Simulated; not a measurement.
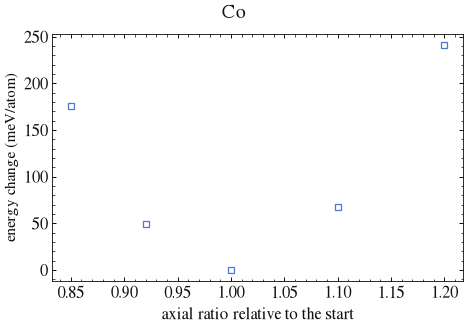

Figure. Energy change against relative axial ratio for Co, space group P6_3/mmc (No. 194).

The energy change is 176 meV/atom at relative axial ratio 0.85 and 241 meV/atom at 1.20; the lowest computed point is at relative axial ratio 1.00 (0 meV/atom).

Calculation: deformation of a crystal at fixed volume, lengths along the axis scaled against those across it, fractional coordinates fixed, by plane-wave density functional theory with PAW datasets, free energies less that of the undisturbed cell; scalar-relativistic. Level: PBEsol, collinear spin.

```
       setting                              value
   wave cutoff                             420 eV
        k mesh                            24×24×8
   occupations                           Gaussian
smearing width                            0.15 eV
       k shift             (0, 0, 0) (mesh steps)
         start                            relaxed
          path                              axial
axis direction  (0, 0, 1) (Cartesian unit vector)
```

Starting cell:
```yaml
crystal:
  lattice:
    - [2.45521, 0.00000, 0.00000]
    - [-1.22761, 2.12628, 0.00000]
    - [0.00000, 0.00000, 7.96484]
  atoms:
    - { symbol: Co, position: [0.00000, 0.00000, 0.00000] }
    - { symbol: Co, position: [0.33333, 0.66667, 0.25000] }
    - { symbol: Co, position: [0.00000, 0.00000, 0.50000] }
    - { symbol: Co, position: [0.66667, 0.33333, 0.75000] }
```

Note: state may not be the lowest; the atomic fractions, and in a volume scan the shape, are frozen while scaling, which makes layered, chain and framework solids too stiff.

Timing: 5 of the runs behind this (PBEsol single point; inputs of 4 atoms) took 75 to 92 s of wall time each (median 81 s), on one thread of AMD EPYC 7R43 (Zen 3). Launch command: `dft run input.yaml --threads 1 --pin off --max-ram 2560MiB --backend cpu --events-out ev --progress --plain --runs-dir out`. The hosts were shared, and the program was a development build.
